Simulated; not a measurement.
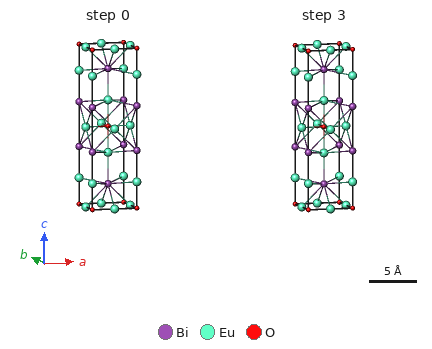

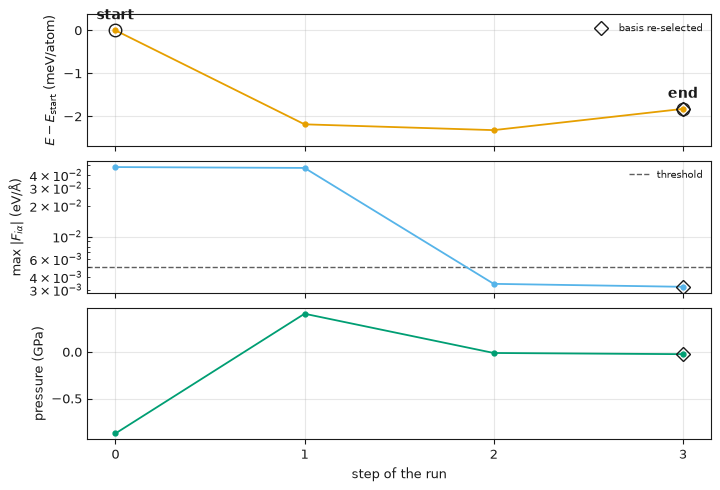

First and last geometry of a relaxation of crystalline Eu₄Bi₂O (set up in I4/mmm), with the history of the run. A ball-and-stick model of the conventional cell (2 times the calculation's cell), seen slightly off an axis. Lengths and directions refer to the drawn axes.

Theory: DFT PBEsol+U, scalar-relativistic, plane waves, PAW. (plane-wave cutoff 420 eV; k-point mesh 10 × 10 × 10; occupations gaussian; smearing width 0.05 eV; U Eu 6.0 eV; collinear spin; cell and atoms relaxed; force threshold 0.005 eV/Å; at most 80 steps)

Question: Read the history and describe the run.

Answer: It converged. The energy falls by 1.8 meV per atom in 2 accepted moves (3 points after the start). The largest force component goes from 0.048 to 0.0032 eV/Å. The pressure goes from −0.87 to −0.02 GPa. The SCF was repeated once at an unchanged geometry on a basis and grid sized afresh for the cell, which shifted the energy by 0.5 meV per atom at most. The largest moves relative to the cell, 0.016 Å, are those of Eu atoms. By element the largest moves are Eu 0.016 Å, Bi 0.005 Å. O stays in place. Cell: a = b 4.951 → 4.920 Å (−0.6 %), c 17.200 → 17.076 Å (−0.7 %). Volume −1.9 %. Some distances before and after: Bi–Eu 3.373 → 3.337 Å, Bi–Eu 3.450 → 3.424 Å, Eu–Eu 3.501 → 3.479 Å, Bi–Eu 3.526 → 3.506 Å. The space group stays I4/mmm (No. 139). The run took 4 min on 8 threads of Arm Neoverse V1 (shared host), peak memory 3.3 GiB.

| step | E − E(0), meV/atom | largest force component, eV/Å | pressure, GPa | volume, Å³/atom | note |
| --- | --- | --- | --- | --- | --- |
| 0 | 0.00 | 0.0482 | -0.87 | 30.111 |  |
| 1 | -2.18 | 0.0473 | 0.41 | 29.269 |  |
| 2 | -2.32 | 0.0034 | -0.01 | 29.524 |  |
| 3 | -1.83 | 0.0032 | -0.02 | 29.524 | same geometry, new basis |
